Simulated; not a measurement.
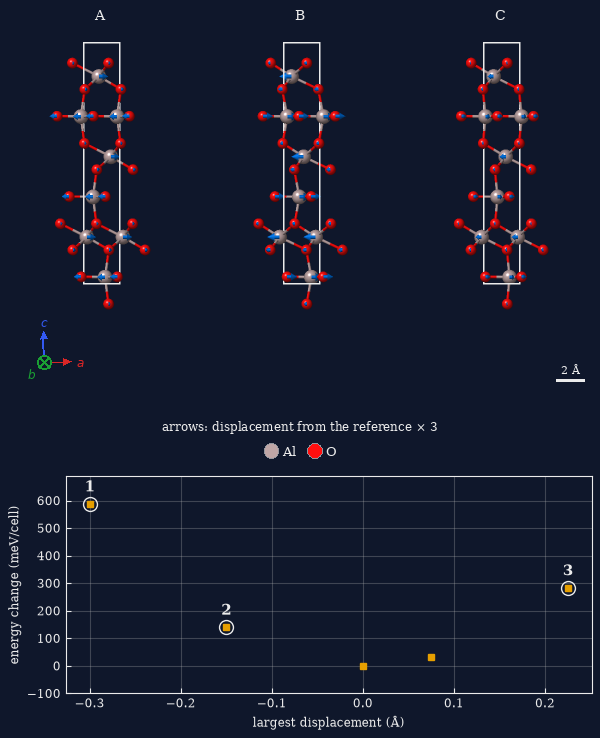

Energy scan for a crystal of Al2O3 (R3m), in which a normal mode at the zone centre (one arbitrary combination within a set of 2 degenerate modes) is frozen in with the cell fixed, the amplitude being the largest displacement of an atom. The frames are shuffled; the numbered points of the plot belong to them. Style: ball-and-stick. Shown: the conventional cell (3 times the calculation's cell), along the b axis. Blue arrows: displacements from the reference. Lengths and directions refer to the drawn axes.

Computed with DFT r2SCAN, scalar-relativistic, plane waves, PAW. (plane-wave cutoff 500 eV; k-point mesh 12 × 12 × 12; occupations gaussian; smearing width 0.05 eV; no spin polarisation). Energies (free energies at the smearing named) are counted from the relaxed crystal.

Question: Match the frames to the points.

Answer: Point 1 is frame B (the amplitude −0.30 Å, 588 meV/cell); 2 is frame C (the amplitude −0.15 Å, 141 meV/cell); 3 is frame A (the amplitude 0.225 Å, 284 meV/cell). The harmonic wavenumber of the mode is 232 cm⁻¹, a stable vibration. The lowest computed point lies at the amplitude 0.00 Å (0 meV/cell). The end points stand at 588 meV/cell (−0.30 Å) and 284 meV/cell (0.225 Å).

Wall times, where recorded: r2SCAN single point (5 runs, 5 atoms), 13 to 44 s each; r2SCAN phonon run, 6 min. They ran on 2 threads of Intel Xeon Platinum 8259CL (Skylake/Cascade Lake). Launch command: `dft run input.yaml --threads 2 --pin off --max-ram 5120MiB --backend cpu --events-out ev --progress --plain --runs-dir out`. This isn't a like-for-like benchmark. The hosts were shared, and the program was a development build.
